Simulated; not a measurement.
System: BaAlSiH, space group P3m1, 4 atoms in the cell, relaxed with r2SCAN; a = 4.319 Å, c = 5.253 Å (hexagonal axes). Starting point: r2SCAN, built-in PAW set, no spin polarisation, no spin-orbit coupling, 6×6×4 k mesh, 500 eV cutoff, fixed occupations. Many-body step: G0W0 with empty bands 137, screening cutoff 80 eV and frequency treatment contour deformation.

In r2SCAN the smallest gap over these k points is 1.00 eV, with direct gaps of 1.44 eV at M, 2.11 eV at Γ and 2.22 eV at A.

> What does G0W0 give?

Over the k points that were corrected, the smallest gap goes from 1.00 eV in r2SCAN (A to M) to 1.28 eV in G0W0 (A to M), a change of +0.28 eV (+28 %). Counted from the valence top, the lowest empty level moves by +0.28 eV at M, +0.30 eV at Γ and +0.42 eV at A; over the 15 points that were corrected the shifts run from +0.25 to +0.42 eV: a spread of 0.17 eV on a mean of 0.31 eV, so one scissor shift doesn't describe this level. Only two empty levels a point were corrected, so a higher one could drop under them. Down to 2.3 eV under the top, the filled levels keep their spacing within a few percent.

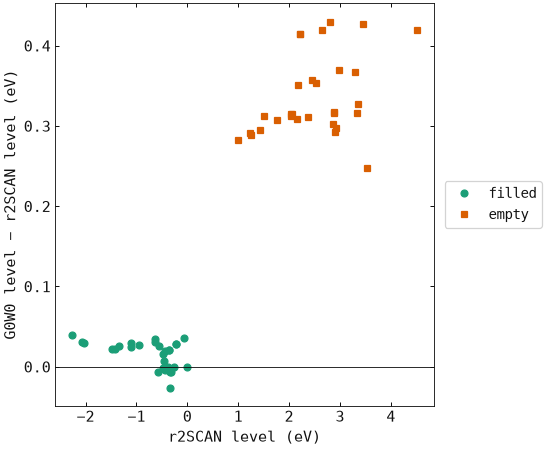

Change of each level from r2SCAN to G0W0 against its r2SCAN energy, both sets counted from their own valence top.

| k point | r2SCAN direct gap (eV) | G0W0 direct gap (eV) |
| --- | --- | --- |
| M | 1.44 | 1.71 |
| Γ | 2.11 | 2.40 |
| A | 2.22 | 2.63 |

The PAW data sets were made with another functional. The cell comes from a database of computed structures, and whether it is the stable form of this composition wasn't checked. Bands, cutoffs and mesh are finite, so these values aren't at the basis limit.

Run time: the run behind this (4 atoms in its input) took 98 s of wall time on 2 threads of Intel Xeon 6975P-C (Granite Rapids), with a peak memory of 0.72 GiB. Launch command: `dft run input.yaml --threads 2 --pin off --max-ram 3686MiB --backend cpu --events-out ev --progress --plain --runs-dir out`. The host was shared with other jobs. The program was a development build.
